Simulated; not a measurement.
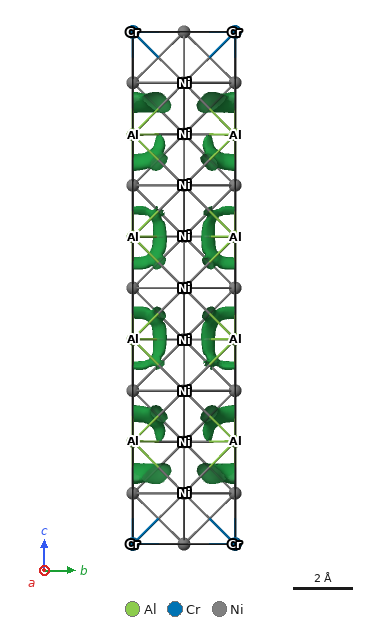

Figure. Al$_{4}$CrNi$_{15}$. Density of the crystal less the densities of its Al sublattice and of the rest (Cr and Ni), each computed alone with the atoms in place (the rest with spin, the Al sublattice without): green surfaces at +0.03, none at −0.03 e/Å³, in the conventional cell seen along the a axis (the regions close to the nuclei are left out). Cores are masked to 0.8 Å (Al), 0.9 Å (Cr) and 0.8 Å (Ni).

Space group P4/mmm; spin-polarised. Net moment 1.6 μB in the 20-atom cell of the calculation; other magnetic orders weren't tried. r2SCAN tends to overestimate the moments of metals. The cell comes from a database of computed structures, not from a measurement.

These are results of an electronic-structure code, DFT r2SCAN, scalar-relativistic, plane waves, PAW, not measurements.

Core electrons are frozen (PAW), so the fields are smoothed inside the atomic spheres.

```yaml
crystal:
  lattice:
    - [3.51981, 0.00000, 0.00000]
    - [0.00000, 3.51981, 0.00000]
    - [0.00000, 0.00000, 17.63575]
  atoms:
    - { symbol: Al, position: [0.00000, 0.00000, 0.20073] }
    - { symbol: Al, position: [0.00000, 0.00000, 0.39995] }
    - { symbol: Al, position: [0.00000, 0.00000, 0.60005] }
    - { symbol: Al, position: [0.00000, 0.00000, 0.79927] }
    - { symbol: Cr, position: [0.00000, 0.00000, 0.00000] }
    - { symbol: Ni, position: [0.50000, 0.50000, 0.00000] }
    - { symbol: Ni, position: [0.50000, 0.50000, 0.19932] }
    - { symbol: Ni, position: [0.50000, 0.50000, 0.39934] }
    - { symbol: Ni, position: [0.50000, 0.50000, 0.60066] }
    - { symbol: Ni, position: [0.50000, 0.50000, 0.80068] }
    - { symbol: Ni, position: [0.50000, 0.00000, 0.09914] }
    - { symbol: Ni, position: [0.50000, 0.00000, 0.29957] }
    - { symbol: Ni, position: [0.50000, 0.00000, 0.50000] }
    - { symbol: Ni, position: [0.50000, 0.00000, 0.70043] }
    - { symbol: Ni, position: [0.50000, 0.00000, 0.90086] }
    - { symbol: Ni, position: [0.00000, 0.50000, 0.09914] }
    - { symbol: Ni, position: [0.00000, 0.50000, 0.29957] }
    - { symbol: Ni, position: [0.00000, 0.50000, 0.50000] }
    - { symbol: Ni, position: [0.00000, 0.50000, 0.70043] }
    - { symbol: Ni, position: [0.00000, 0.50000, 0.90086] }
```

How does charge move when the Al sublattice is put in?

Over the whole cell, outside the masked cores, the largest gain, 0.05 e/Å³, lies 1.0 Å from a nickel nucleus and 1.5 Å from an aluminium one, and the largest loss lies at the edge of the masked core of Al.
- About 0.4 e is rearranged for each Al atom.
- By Bader's partition Al carries +2.05 e, so it gives electrons to the rest. Among metals such charges hang on how the charge between the atoms is shared out.

How much energy binds the Al sublattice to the rest, with both frozen?

E(crystal) − E(Al sublattice) − E(rest) is −5.5 eV for each Al atom (negative: bound). The references are the frozen sublattices, not the elements, so this isn't a formation energy. A moment in a sublattice run without spin would make it less negative.

Run times: 15 min (whole crystal), 23 min (the rest) and 12 s (sublattice Al), on 4 threads of Arm Neoverse N1, with other jobs on the host.
